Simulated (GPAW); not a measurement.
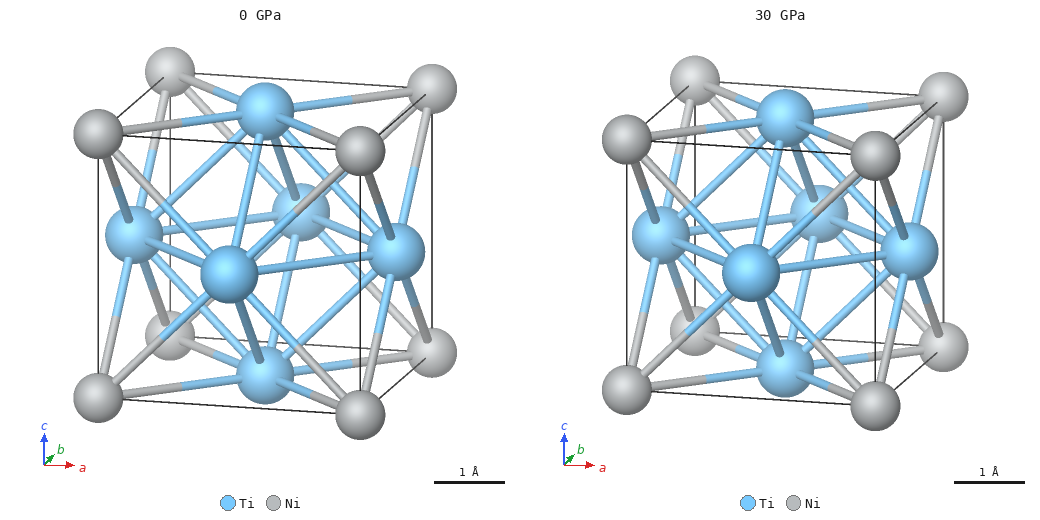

Ti₃Ni, Cu₃Au (L1₂) type, space group Pm-3m (No. 221), relaxed (cell and atoms) under a series of hydrostatic pressures; the conventional cell is drawn at the lowest and the highest, to one scale (sticks follow a distance rule). The start was a structure listed in the Materials Project. It needn't be the stable form of this composition.

Alike in all runs: GPAW 26.7.0; functional PBEsol; potentials PAW data sets generated in the run's folder for this functional; cutoff 600 eV; k mesh 5 × 5 × 5 on the run's cell of 4 atoms; occupations fermi-dirac, width 0.05 eV; collinear spin, ferromagnetic start; no spin-orbit coupling.

```tsv
pressure (GPa)	volume (Å³/atom)	a (Å)
0.2	14.661	3.885
2.0	14.478	3.869
5.0	14.199	3.844
9.9	?	?
20.0	13.086	3.741
30.0	12.521	3.686
```

Fit a third-order Birch-Murnaghan equation to the rows given and use it to fill in the volume that is left out.

The fit gives V0 = 14.68 Å³/atom, B0 = 141 GPa and B0′ = 3.7, which puts the volume at 9.9 GPa at 13.79 Å³/atom. The run gave volume 13.786 Å³/atom; a 3.806 Å.

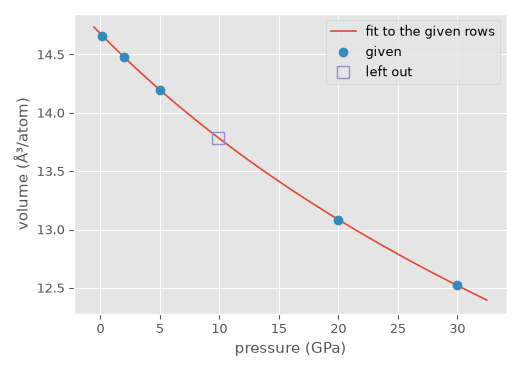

Volume against pressure, with the fit. The structure was kept in its own symmetry, so a change to another phase within this range wouldn't be seen.

Caveat: each step starts from the last one's moments, so a moment once lost doesn't come back; the stock nickel data set gives pressures a few GPa off other programs; the grids may change between steps.

Time and hardware: 6 timed runs behind this (PBEsol cell relaxation; inputs of 4 atoms) took 81 s to 2.1 min of wall time each (median 1.8 min), on one thread of Intel Xeon 6975P-C (Granite Rapids). The hosts were shared, so the times are rough.
